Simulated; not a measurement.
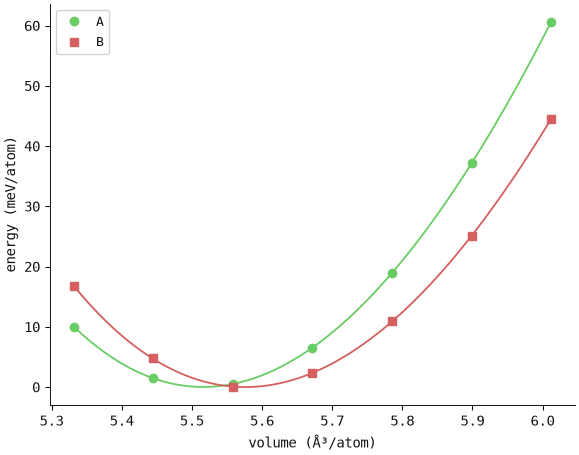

The figure shows the energy against volume, with one curve for each functional, for C (space group Fd-3m). The labels are replaced by letters. In alphabetical order the cases are: HSE03; LC-wPBE.

Method: plane-wave DFT, no spin polarisation; energies at scaled volumes of the given cell, shape and fractions fixed, counted from the fit's minimum, third-order Birch-Murnaghan fit. All runs: no spin polarisation.

```csv
setting,value
k mesh,7×7×7
occupations,Fermi–Dirac
smearing width,0.05 eV
potentials,built-in PAW
wave cutoff,420 eV
density cutoff,1680 eV
```

> Which letter stands for which functional?

A: LC-wPBE; B: HSE03.

Caveats: coarse k mesh.

Time and hardware: 16 timed runs behind this needed 3.6 to 30 s of wall time each (median 4.1 s), on 2 threads of AMD EPYC 7B13 (Zen 3) or Intel Xeon at 2.6 GHz (Ice Lake). Shared hosts; development build.
